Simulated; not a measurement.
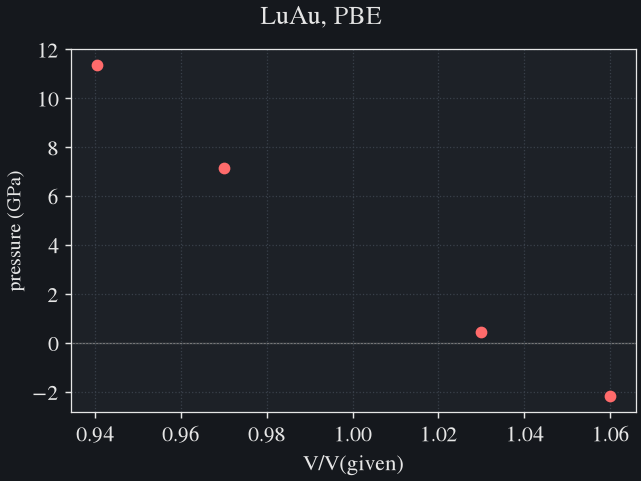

The plot gives the computed pressure against V/V(given) for LuAu, space group Pm-3m (No. 221).

Cell as given: a = 3.495 Å, b = 3.495 Å, c = 3.495 Å, α = 90.00°, β = 90.00°, γ = 90.00°; 2 atoms.

How it was computed, with an electronic-structure code: periodic Kohn-Sham DFT of a crystal at fixed atoms, scaled to the stated factor times the given cell; pressure positive in compression. Level: PBE, no spin-orbit coupling.

method frozen-core PAW; relativity scalar; k mesh 9×9×9; occupations Fermi–Dirac; smearing width 0.03 eV; wave cutoff 420 eV; PAW set soft_2.

V(given) is 21.35 Å³/atom.

The point at V/V(given) 1.000 is left out of the plot. What does the calculation give there?

| V/V(given) | pressure (GPa) |
| --- | --- |
| 1.000 | 3.5 |

Limits of the calculation: no spin-orbit coupling on heavy atoms.

Time and hardware: 5 timed runs behind this (inputs of 2 atoms) took 4.2 to 12 s of wall time each (median 4.2 s), on one thread (processor not recorded). The program was a development build.
